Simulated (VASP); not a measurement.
# GaSb: a changed input and its effect

System: GaSb (F-43m, 2 atoms in the cell).
Method of run A: DFT, r2SCAN, plane waves, PAW (VASP 6.6.1).

The structure derives from an entry of the Crystallography Open Database. The geometry comes from this level: r2SCAN (a point of a series of strains). 

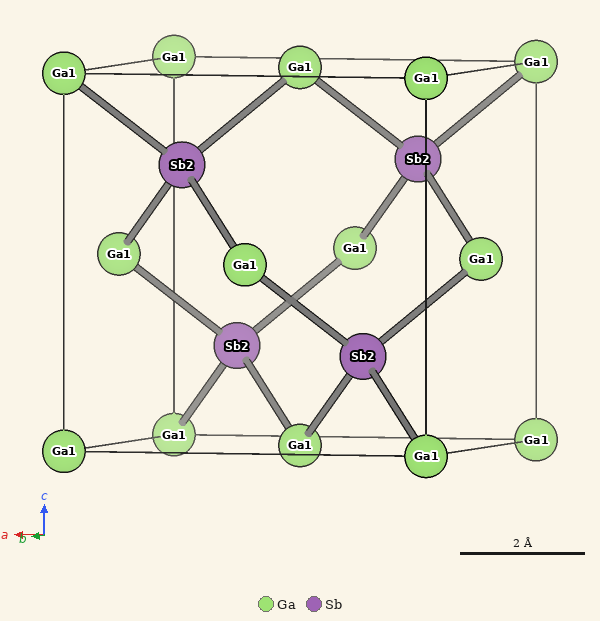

Fig. 1: The structure (ball-and-stick view of the cell 4 times as large as that of the calculation, set on its symmetry axes, seen at an oblique angle; atoms are numbered from 1 in the order of the input). Near neighbours in the crystal (not all of them lie inside the picture): Ga has 4 Sb at 2.66 Å; Sb has 4 Ga at 2.66 Å.

## INCAR, run A
```
ENCUT = 520.000000
SIGMA = 0.020000
EDIFF = 1.00e-07
ALGO = Normal
METAGGA = R2SCAN
PREC = Accurate
IBRION = -1
ISIF = 2
ISMEAR = -1
NBANDS = 16
NELM = 120
NSW = 0
LASPH = .TRUE.
LCHARG = .FALSE.
LWAVE = .FALSE.
LREAL = .FALSE.
```

## KPOINTS, run A
```
KPOINTS created by Atomic Simulation Environment
0
Gamma
8 8 8
0 0 0
```

## KPOINTS_OPT, run A
```
special points
6
Reciprocal
0.0000000000 0.0000000000 0.0000000000 1
-0.5000000000 -0.5000000000 0.0000000000 1
-0.3750000000 -0.3750000000 0.2500000000 1
-0.3750000000 0.0000000000 0.3750000000 1
0.0000000000 0.0000000000 0.5000000000 1
-0.5000000000 -0.2500000000 0.2500000000 1
```

## POSCAR, run A
```
Ga Sb
 1.0000000000000000
    -0.0000000000000000    3.0658848221435004    3.0658848221435004
     3.0658848221435004    0.0000000000000000    3.0658848221435004
     3.0658848221435004    3.0658848221435004    0.0000000000000000
 Ga  Sb
   1   1
Cartesian
  0.0000000000000000 -0.0000000000000000  0.0000000000000000
  1.5329424110717502  1.5329424110717502  1.5329424110717502
```

Launched with:
```bash
mpirun -np 1 vasp_std
```

Hardware: 1 CPU thread, shared host.

## OSZICAR and lines of OUTCAR (run A)
```
N       E                     dE             d eps       ncg     rms          rms(c)
DAV:   1     0.541863753078E+02    0.54186E+02   -0.88099E+03   936   0.141E+03
DAV:   2    -0.325641128363E+02   -0.86750E+02   -0.83832E+02  1112   0.312E+02
DAV:   3    -0.393070738042E+02   -0.67430E+01   -0.67298E+01  1088   0.678E+01
DAV:   4    -0.394308687320E+02   -0.12379E+00   -0.12378E+00  1184   0.104E+01
DAV:   5    -0.394334435441E+02   -0.25748E-02   -0.25748E-02  1176   0.132E+00    0.288E+00
DAV:   6    -0.375998383709E+02    0.18336E+01   -0.33299E-01  1032   0.854E+00    0.200E+00
DAV:   7    -0.376000597622E+02   -0.22139E-03   -0.73514E-02  1112   0.303E+00    0.543E-01
[...]
   1 F= -.37600599E+02 E0= -.37600599E+02  d E =-.140750E-06
       N       E                     dE             ncg
DAV:   1     0.758264825369E+03   -0.35012E+04      200
DAV:   2     0.272165377879E+03   -0.48610E+03      232
DAV:   3     0.233618866756E+03   -0.38547E+02      216
DAV:   4     0.233001815343E+03   -0.61705E+00      256
DAV:   5     0.232986381445E+03   -0.15434E-01      248
DAV:   6     0.232985743937E+03   -0.63751E-03      288
DAV:   7     0.232985735258E+03   -0.86788E-05      272
DAV:   8     0.232985735223E+03   -0.35382E-07      232
[... from OUTCAR:]
   NELECT =      18.0000    total number of electrons
 E-fermi :   4.8266
  free  energy   TOTEN  =       -37.6005990212 eV
  energy  without entropy=      -37.6005988804  energy(sigma->0) =      -37.60059895
```

For run B the input was changed thus:
```diff
-ALGO = Normal
-METAGGA = R2SCAN
+GGA = PE
```

What does this change do to the results?

The total energies belong to different methods, so their difference says nothing on which is more stable or more accurate. The gap of 0.40 eV on the mesh closes. The pressure goes from 0.10 to 2.06 GPa. The functional changes from R2SCAN to PBE. The SCF takes 13 iterations against 16.

## OSZICAR and lines of OUTCAR (run B)
```
N       E                     dE             d eps       ncg     rms          rms(c)
DAV:   1     0.838074322496E+02    0.83807E+02   -0.85460E+03   936   0.137E+03
DAV:   2    -0.772582629529E+00   -0.84580E+02   -0.81808E+02  1112   0.302E+02
DAV:   3    -0.728272569283E+01   -0.65101E+01   -0.64968E+01  1096   0.654E+01
DAV:   4    -0.740249176777E+01   -0.11977E+00   -0.11975E+00  1192   0.101E+01
DAV:   5    -0.740518730671E+01   -0.26955E-02   -0.26955E-02  1200   0.132E+00    0.315E+00
DAV:   6    -0.736249439369E+01    0.42693E-01   -0.62574E-02  1328   0.389E+00    0.189E+00
DAV:   7    -0.734977603309E+01    0.12718E-01   -0.37518E-02  1072   0.155E+00    0.348E-01
DAV:   8    -0.735076315407E+01   -0.98712E-03   -0.42867E-03  1224   0.738E-01    0.831E-02
DAV:   9    -0.735125174011E+01   -0.48859E-03   -0.66897E-04  1088   0.197E-01    0.329E-02
DAV:  10    -0.735128175975E+01   -0.30020E-04   -0.36244E-05  1216   0.380E-02    0.894E-03
DAV:  11    -0.735130306844E+01   -0.21309E-04   -0.29883E-05  1040   0.365E-02    0.631E-03
DAV:  12    -0.735130376882E+01   -0.70038E-06   -0.13412E-06  1240   0.894E-03    0.844E-04
DAV:  13    -0.735130370611E+01    0.62713E-07   -0.54436E-08   832   0.196E-03
   1 F= -.73513037E+01 E0= -.73512167E+01  d E =-.174099E-03
       N       E                     dE             ncg
DAV:   1     0.795215157008E+03   -0.34643E+04      200
DAV:   2     0.326297723201E+03   -0.46892E+03      232
DAV:   3     0.289773397253E+03   -0.36524E+02      216
DAV:   4     0.289201834863E+03   -0.57156E+00      272
DAV:   5     0.289189711793E+03   -0.12123E-01      240
DAV:   6     0.289189104371E+03   -0.60742E-03      296
DAV:   7     0.289189102426E+03   -0.19455E-05      248
DAV:   8     0.289189102389E+03   -0.37077E-07      232
[... from OUTCAR:]
   NELECT =      18.0000    total number of electrons
 E-fermi :   4.8219
  free  energy   TOTEN  =        -7.3513037061 eV
  energy  without entropy=       -7.3511296075  energy(sigma->0) =       -7.35121666
```

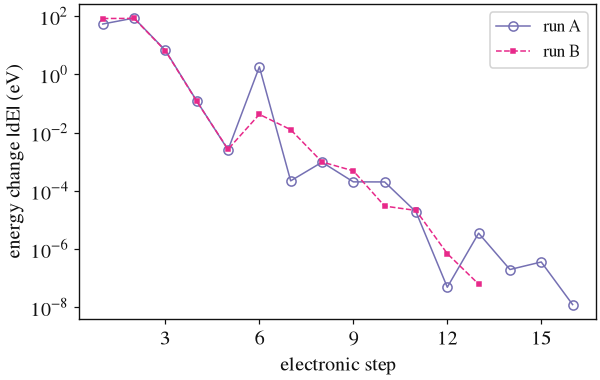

Fig. 2: Convergence of the two runs: energy change |dE| against the electronic step. Run A takes 16 steps in all, and run B takes 13.

## The two runs side by side

```csv
quantity,run A,run B
outcome,converged,converged
free energy per atom (eV),−18.8003,−3.6757
gap on the mesh (eV),0.40,0.00
pressure (GPa),0.10,2.06
largest force (eV/Å),0.000,0.000
SCF iterations,16,13
irreducible k-points,29,29
```

Wall-clock times with 2 atoms in the input: PBE single point, 19 s; r2SCAN single point, 59 s. They ran on one MPI rank of Intel Xeon Platinum 8488C. Each time covers all that its run computed. The machines were shared with other jobs.
